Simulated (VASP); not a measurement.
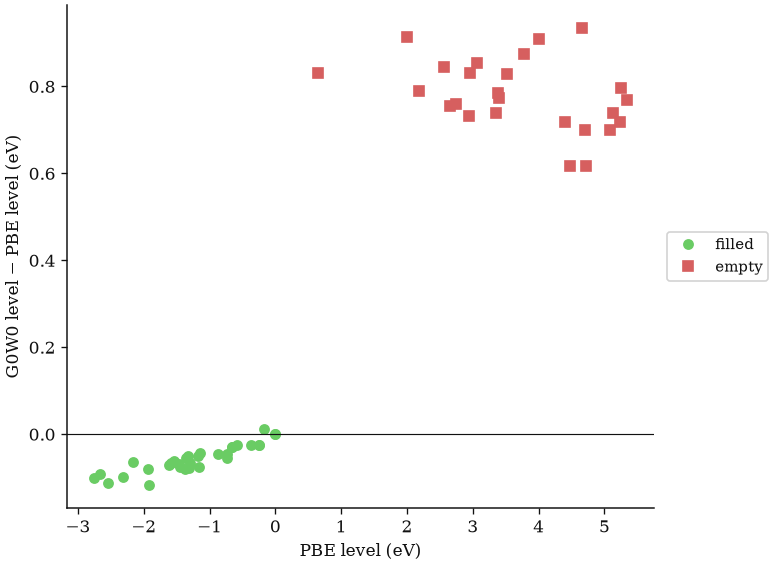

Change of each level from PBE to G0W0 against its PBE energy, both sets counted from their own valence top.

System: ZnCdSe₂, space group P3m1, 4 atoms in the cell; a = 4.225 Å, c = 6.925 Å (hexagonal axes). Starting point: PBE, VASP PAW PBE potentials, release 64 (Zn_GW, Cd_GW, Se_GW), no spin polarisation, no spin-orbit coupling, 4×4×2 k mesh, 450 eV cutoff, Gaussian smearing of 0.01 eV (VASP 6.6.1). Many-body step: G0W0 with GW iterations 1, cutoff of the response function 140 eV, frequency points 50 and empty bands 402.

> What does G0W0 do to the gap?

Over the k points that were corrected, the smallest gap goes from 0.64 eV in PBE (direct at Γ) to 1.47 eV in G0W0 (direct at Γ), a change of +0.83 eV (+130 %).

> What are the quasiparticle weights at the band edges?

The quasiparticle weight (renormalisation factor) lies between 0.71 and 0.74 for the top filled and first empty levels.

> Is the correction a rigid shift of the empty levels?

Counted from the valence top, the lowest empty level moves by +0.83 eV at Γ, +0.92 eV at A and +0.83 eV at M; over the 8 points that were corrected the shifts run from +0.75 to +0.92 eV: a spread of 0.17 eV on a mean of 0.84 eV, so one scissor shift describes this level only roughly.

| k point | PBE direct gap (eV) | G0W0 direct gap (eV) |
| --- | --- | --- |
| Γ | 0.64 | 1.47 |
| A | 2.26 | 3.19 |
| M | 3.69 | 4.56 |

The k mesh is coarse (spacing up to 0.45 Å⁻¹), so the values aren't converged. Bands, screening cutoff and mesh are small and nothing is extrapolated, so the quasiparticle values aren't converged. Spin-orbit coupling is left out, which matters for Se. The cell comes from a database of computed structures, and whether it is the stable form of this composition wasn't checked. The cell was derived from a database entry in an earlier step, so it needn't be the measured one.

Cost: the VASP run behind this (4 atoms in its input) took 12 min of wall time on one MPI rank of Intel Xeon 6975P-C (Granite Rapids). Command: `mpirun -np 1 vasp_std > vasp.out`. The host was shared, so the time is rough.
